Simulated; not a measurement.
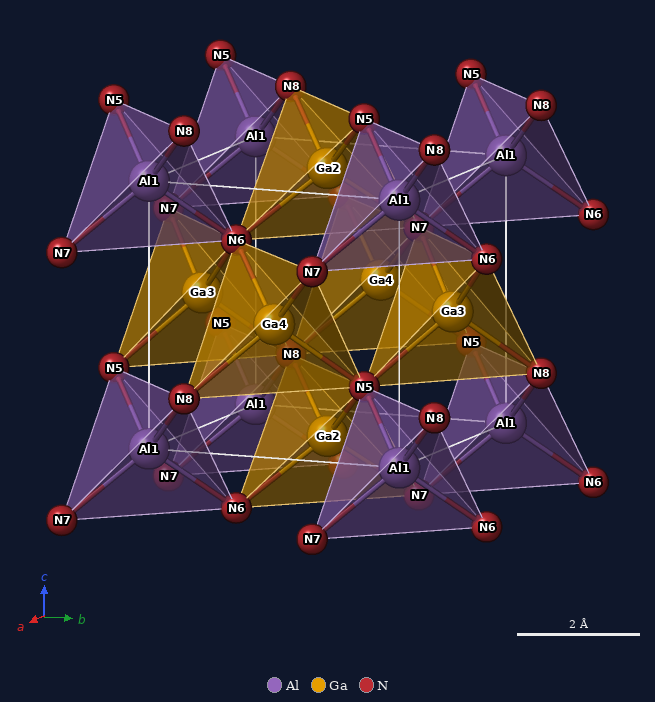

The structure as given in the input (polyhedral view of the cell of the calculation, seen slightly off an axis; polyhedra are completed across the faces of the cell; atoms are numbered from 1 in the order of the input). An atom can appear more than once, as a periodic image.

**Two runs on AlGa3N4**

System: AlGa3N4 (P-43m, 8 atoms in the cell).
Method of run 1: DFT PBE+D3(BJ), scalar-relativistic, plane waves, PAW, no spin polarisation.

The structure derives from a Materials Project entry. Text and figures count atoms from 1; the logs count them from 0 in places.

## Input file, run 1
```yaml
crystal:
  lattice:
    - [4.47168536, 0.0, 0.0]
    - [0.0, 4.47168536, 0.0]
    - [0.0, 0.0, 4.47168536]
  atoms:
    - { symbol: Al, position: [0.0, 0.0, 0.0] }
    - { symbol: Ga, position: [0.5, 0.5, 0.0] }
    - { symbol: Ga, position: [0.5, 0.0, 0.5] }
    - { symbol: Ga, position: [0.0, 0.5, 0.5] }
    - { symbol: "N", position: [0.75571442, 0.75571442, 0.24428558] }
    - { symbol: "N", position: [0.75571442, 0.24428558, 0.75571442] }
    - { symbol: "N", position: [0.24428558, 0.75571442, 0.75571442] }
    - { symbol: "N", position: [0.24428558, 0.24428558, 0.24428558] }
basis:
  ecutwfc: 420
kpoints:
  mp_grid: { grid: [6, 6, 6] }
hamiltonian:
  xc: pbe
  dispersion: d3bj
scf:
  occupations: { method: gaussian, width: 0.02 }
output:
  forces: true
  stress: true
  eigenvalues: true
relax:
  adjacent_minimum: "off"
  f_tol: 0.01
  max_steps: 60
  cell: { stress_tol: 0.05 }
```

Command:
```bash
dft run input.yaml --threads 2 --pin off --max-ram 5120MiB --backend cpu --events-out ev --progress --plain --runs-dir out
```

Hardware: 2 threads of Intel Xeon @ 2.70GHz, 189 GiB of memory available, shared host.

## Output, shortened to warnings, some set-up lines, iterations and results (run 1)
```
Basis set: ecut = 420 eV, 1743 PW (Γ), exchange–correlation on 60×60×60 points (8 copies of the dense FFT grid, shifted against one another)
Symmetry: 24 space group operations
k-points: 20 of 216 (time reversal used)
Initial density: superposition of atomic densities (neutral atoms: chi_scale 0, normalization atom), corrected by the library's trained network
[...]
SCF iter   1: F=—  HF=-13429.946437 eV  |F-HF|=—  |Δ(HF+E_count)|=         —  Δρ=9.00e-4  dr2=7.06e-4  ethr=1.77e-3  ⟨swp⟩=6.5  Hψ=3084  notcnv=0
SCF iter   2: F=—  HF=-13429.947157 eV  |F-HF|=—  |Δ(HF+E_count)|=   7.20e-4  Δρ=5.15e-4  dr2=1.60e-4  ethr=1.14e-6  ⟨swp⟩=2.1  Hψ=1569  notcnv=0  defer=13
SCF iter   3: F=—  HF=-13429.947327 eV  |F-HF|=—  |Δ(HF+E_count)|=   1.70e-4  Δρ=1.79e-4  dr2=2.84e-5  ethr=2.59e-7  ⟨swp⟩=2.0  Hψ=1253  notcnv=0  defer=13
SCF iter   4: F=—  HF=-13429.947432 eV  |F-HF|=—  |Δ(HF+E_count)|=   1.05e-4  Δρ=6.81e-5  dr2=3.57e-6  ethr=4.58e-8  ⟨swp⟩=2.0  Hψ=1332  notcnv=0  defer=13
SCF iter   5: F=—  HF=-13429.947434 eV  |F-HF|=—  |Δ(HF+E_count)|=   2.12e-6  Δρ=2.23e-5  dr2=3.05e-7  ethr=5.75e-9  ⟨swp⟩=2.0  Hψ=1110  notcnv=0  defer=13
[... 18 lines ...]
SCF iter   4: F=—  HF=-13429.948785 eV  |F-HF|=—  |Δ(HF+E_count)|=   1.22e-6  Δρ=2.54e-6  dr2=2.66e-9  ethr=4.95e-11  ⟨swp⟩=2.0  Hψ=1393  notcnv=0
SCF iter   5: F=—  HF=-13429.948785 eV  |F-HF|=—  |Δ(HF+E_count)|=   2.22e-8  Δρ=9.44e-7  dr2=7.70e-10  ethr=4.30e-12  ⟨swp⟩=2.0  Hψ=1251  notcnv=0
SCF iter   6: F=-13429.948785 eV  HF=-13429.948785 eV  |F-HF|=3.46e-11  |Δ(HF+E_count)|=   2.53e-9  Δρ=2.11e-7  dr2=4.47e-11  ethr=1.00e-12  ⟨swp⟩=2.2  Hψ=2894  notcnv=0
SCF 4 converged in 6 iterations: F = -13429.948785 eV  dr2 = 4.47e-11
relax step   4: F+E_penalty+E_count = -13429.94878508 eV  Δ(F+E_penalty+E_count) = -1.064e-3 eV  max|allowed force component| = 8.929e-4 eV/Å  Δτ_max = 0.0000 Å  P = +0.034 …
basis re-selected at this cell: Δ(F+E_penalty+E_count) = -1.064e-3 eV, ΔP = +0.028 GPa vs the last step (what re-selecting the basis moved, of the pressure what is left beyond the Pulay correction that the steps carried, after the strain that the cell walked since its last selection, with what the …
SCF converged after 6 iterations
Free energy (F): -13429.948785 eV
Harris-Foulkes:  -13429.948785 eV  (|F-HF|=3.46e-11)
Internal energy: -13429.948785 eV  (E = F + TS)
E sigma→0 (E₀):  -13429.948785 eV
Fermi energy:    10.050060 eV
--- Per-component energies (eV) ---
  E_band       = -17.966017
  E_kinetic    = 899.882129
  E_local      = -6524.617454  (includes V_loc(G=0)·N_el)
  E_nonlocal   = 1478.416682
  E_hartree    = 2986.750950
  E_xc         = -487.937702
  E_vxc        = -509.991245  (∫ρ·V_xc dr)
  E_paw        = -6956.047370  (= ΣΔE_a)
  E_vpaw       = -1335.158735  (= ΣTr[D̂ρ^β])
  E_aug_tail   = 0.000392  (compensation charges beyond the density's cutoff)
  E_ewald      = -4824.345337
  E_disp       = -2.051075  (pairwise vdW)
  E_smearing   = -0.000000  (= −TS)
  E_closure    = -0.000000  (closes the sum)
  Σ components = -13429.948785   (vs F -13429.948785, Δ=0.00e0)
--- Forces (eV/Å), atoms counted from 1 ---
  atom   1  Al    -0.00000000    -0.00000000    -0.00000000
  atom   2  Ga     0.00000000    -0.00000000    -0.00000000
  atom   3  Ga    -0.00000000     0.00000000    -0.00000000
  atom   4  Ga     0.00000000    -0.00000000    -0.00000000
  atom   5  N     -0.00089290    -0.00089290     0.00089290
  atom   6  N     -0.00089290     0.00089290    -0.00089290
  atom   7  N      0.00089290    -0.00089290    -0.00089290
  atom   8  N      0.00089290     0.00089290     0.00089290
  max |Σ_I F_I| component: 6.27e-17 eV/Å
--- Stress (GPa, compression-positive) ---
        0.034084      -0.000000      -0.000000
       -0.000000       0.034084      -0.000000
       -0.000000       0.000000       0.034084
  P = ⅓ Tr σ = 0.0341 GPa (0.341 kbar)
--- Relaxed structure (3 steps of the walk, 3 accepted, 1 SCFs on fresh bases) ---
  F+E_penalty+E_count = -13429.94878508 eV   max|allowed force component| = 8.929e-4 eV/Å   (the final SCF, on the basis selected at the relaxed cell)
  cell:  # Å, volume = 89.9534 Å³
    - [4.480631939940661, -1.2197556314452493e-33, -2.8888949165808534e-33]
[...]
```

Run 2 used a changed input.

## The two runs side by side

| quantity | run 1 | run 2 |
| --- | --- | --- |
| outcome | converged | converged |
| free energy per atom (eV) | −1678.7436 | −1678.8627 |
| gap on the mesh (eV) | 2.29 | 2.34 |
| pressure (GPa) | 0.03 | −0.01 |
| volume per atom (Å³) | 11.24 | 11.15 |
| largest force (eV/Å) | 0.002 | 0.000 |
| SCF iterations | 20 | 24 |
| irreducible k-points | 20 | 20 |
| wall time (shared host) | 18 s | 24 s |

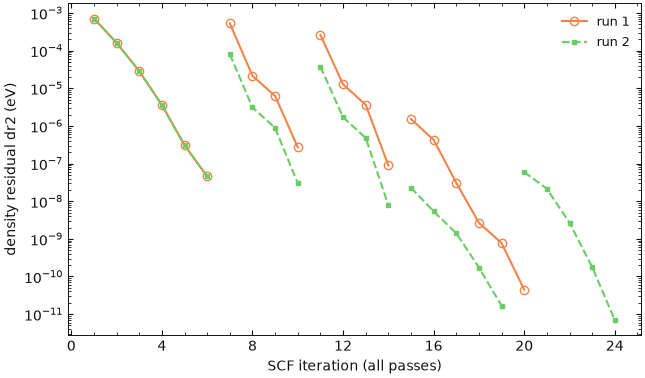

Convergence of the two runs: density residual dr2 against the SCF iteration. A break in a curve parts two SCF passes. Run 1 takes 20 iterations in all, and run 2 takes 24.

Which change of the input explains these differences?

The change (lines with − go, lines with + come):
```diff
-  dispersion: d3bj
+  dispersion: d4
```

The total energies belong to different models, so their difference says nothing on which is more stable or more accurate. The gap on the mesh goes from 2.29 to 2.34 eV. The volume per atom goes from 11.24 to 11.15 Å³. The SCF takes 24 iterations over all geometry steps against 20.

## Output, shortened to warnings, some set-up lines, iterations and results (run 2)
```
Basis set: ecut = 420 eV, 1743 PW (Γ), exchange–correlation on 60×60×60 points (8 copies of the dense FFT grid, shifted against one another)
Symmetry: 24 space group operations
k-points: 20 of 216 (time reversal used)
Initial density: superposition of atomic densities (neutral atoms: chi_scale 0, normalization atom), corrected by the library's trained network
[...]
SCF iter   1: F=—  HF=-13430.900423 eV  |F-HF|=—  |Δ(HF+E_count)|=         —  Δρ=9.00e-4  dr2=7.06e-4  ethr=1.77e-3  ⟨swp⟩=6.5  Hψ=3084  notcnv=0
SCF iter   2: F=—  HF=-13430.901143 eV  |F-HF|=—  |Δ(HF+E_count)|=   7.20e-4  Δρ=5.15e-4  dr2=1.60e-4  ethr=1.14e-6  ⟨swp⟩=2.1  Hψ=1569  notcnv=0  defer=13
SCF iter   3: F=—  HF=-13430.901313 eV  |F-HF|=—  |Δ(HF+E_count)|=   1.70e-4  Δρ=1.79e-4  dr2=2.84e-5  ethr=2.59e-7  ⟨swp⟩=2.0  Hψ=1253  notcnv=0  defer=13
SCF iter   4: F=—  HF=-13430.901418 eV  |F-HF|=—  |Δ(HF+E_count)|=   1.05e-4  Δρ=6.81e-5  dr2=3.57e-6  ethr=4.58e-8  ⟨swp⟩=2.0  Hψ=1332  notcnv=0  defer=13
SCF iter   5: F=—  HF=-13430.901420 eV  |F-HF|=—  |Δ(HF+E_count)|=   2.12e-6  Δρ=2.23e-5  dr2=3.05e-7  ethr=5.75e-9  ⟨swp⟩=2.0  Hψ=1110  notcnv=0  defer=13
[... 24 lines ...]
SCF iter   3: F=—  HF=-13430.901438 eV  |F-HF|=—  |Δ(HF+E_count)|=   2.95e-8  Δρ=4.24e-6  dr2=2.67e-9  ethr=3.46e-11  ⟨swp⟩=2.4  Hψ=1416  notcnv=0
SCF iter   4: F=—  HF=-13430.901438 eV  |F-HF|=—  |Δ(HF+E_count)|=   6.54e-9  Δρ=5.43e-7  dr2=1.78e-10  ethr=4.31e-12  ⟨swp⟩=2.0  Hψ=1400  notcnv=0
SCF iter   5: F=-13430.901438 eV  HF=-13430.901438 eV  |F-HF|=1.09e-11  |Δ(HF+E_count)|=  1.24e-10  Δρ=1.28e-7  dr2=6.95e-12  ethr=1.00e-12  ⟨swp⟩=4.4  Hψ=2793  notcnv=0
SCF 5 converged in 5 iterations: F = -13430.901438 eV  dr2 = 6.95e-12
relax step   5: F+E_penalty+E_count = -13430.90143810 eV  Δ(F+E_penalty+E_count) = +9.051e-4 eV  max|allowed force component| = 1.223e-4 eV/Å  Δτ_max = 0.0000 Å  P = -0.010 …
basis re-selected at this cell: Δ(F+E_penalty+E_count) = +9.051e-4 eV, ΔP = -0.010 GPa vs the last step (what re-selecting the basis moved, of the pressure what is left beyond the Pulay correction that the steps carried, after the strain that the cell walked since its last selection, with what the …
SCF converged after 5 iterations
Free energy (F): -13430.901438 eV
Harris-Foulkes:  -13430.901438 eV  (|F-HF|=1.09e-11)
Internal energy: -13430.901438 eV  (E = F + TS)
E sigma→0 (E₀):  -13430.901438 eV
Fermi energy:    10.195682 eV
--- Per-component energies (eV) ---
  E_band       = -11.516966
  E_kinetic    = 901.277879
  E_local      = -6506.092853  (includes V_loc(G=0)·N_el)
  E_nonlocal   = 1478.572167
  E_hartree    = 2980.182416
  E_xc         = -488.424796
  E_vxc        = -510.635894  (∫ρ·V_xc dr)
  E_paw        = -6956.034247  (= ΣΔE_a)
  E_vpaw       = -1335.003443  (= ΣTr[D̂ρ^β])
  E_aug_tail   = 0.000195  (compensation charges beyond the density's cutoff)
  E_ewald      = -4837.357439
  E_disp       = -3.024760  (pairwise vdW)
  E_smearing   = -0.000000  (= −TS)
  E_closure    = 0.000000  (closes the sum)
  Σ components = -13430.901438   (vs F -13430.901438, Δ=0.00e0)
--- Forces (eV/Å), atoms counted from 1 ---
  atom   1  Al    -0.00000000     0.00000000    -0.00000000
  atom   2  Ga    -0.00000000     0.00000000    -0.00000000
  atom   3  Ga    -0.00000000     0.00000000    -0.00000000
  atom   4  Ga    -0.00000000     0.00000000    -0.00000000
  atom   5  N      0.00012233     0.00012233    -0.00012233
  atom   6  N      0.00012233    -0.00012233     0.00012233
  atom   7  N     -0.00012233     0.00012233     0.00012233
  atom   8  N     -0.00012233    -0.00012233    -0.00012233
  max |Σ_I F_I| component: 7.40e-17 eV/Å
--- Stress (GPa, compression-positive) ---
       -0.010416      -0.000000      -0.000000
       -0.000000      -0.010416       0.000000
       -0.000000       0.000000      -0.010416
  P = ⅓ Tr σ = -0.0104 GPa (-0.104 kbar)
--- Relaxed structure (4 steps of the walk, 4 accepted, 1 SCFs on fresh bases) ---
  F+E_penalty+E_count = -13430.90143810 eV   max|allowed force component| = 1.223e-4 eV/Å   (the final SCF, on the basis selected at the relaxed cell)
  cell:  # Å, volume = 89.2118 Å³
    - [4.4682836858970365, -6.2592723192585165e-34, -9.30866139787164e-34]
[...]
```
